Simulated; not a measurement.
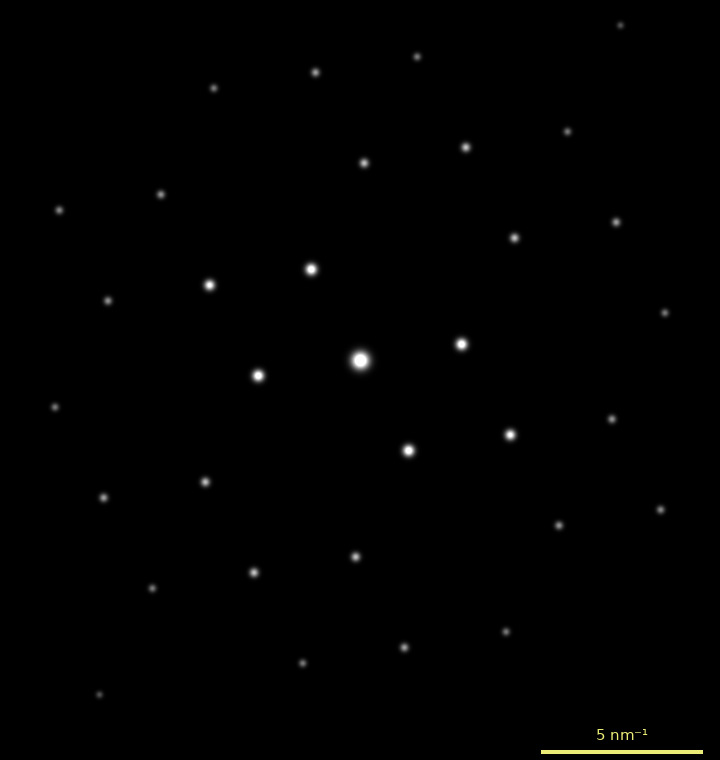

The pattern is a kinematic simulation for 120 kV electrons (no multiple scattering; isotropic B = 1 Å²).

It belongs to Si, space group Fd-3m (No. 227), a = 5.403 Å. Structure: the end point of a relaxation with DFT, LDA (PW92), plane waves (420 eV) with PAW, scalar-relativistic.

### Determine the zone axis from the geometry of the pattern.

The spots form a centred rectangular net with both shortest vectors at d = 3.12 Å, 70.5° apart. They index as -1 1 -1 and -1 1 1, so the zone axis is [110] (or an equivalent direction of <110>).

### Which reflections of this zone are missing, and why?

The lattice centring (F) removes all reflections that break h + k = 2n, h + l = 2n; a screw axis and a glide plane both extinguish reflections such as 0 0 2, 0 0 6; reflections such as 2 -2 -2, 2 -2 2, 4 -4 2 are allowed by the space group but vanish because the atoms sit on special positions. In a thicker crystal double diffraction can put intensity into those places emptied by glide planes or screw axes that lie on the net of the visible spots, but never into those emptied by centring.

The run behind this (2 atoms in its input) took 2.1 s on one thread (processor not recorded). The program was a development build.
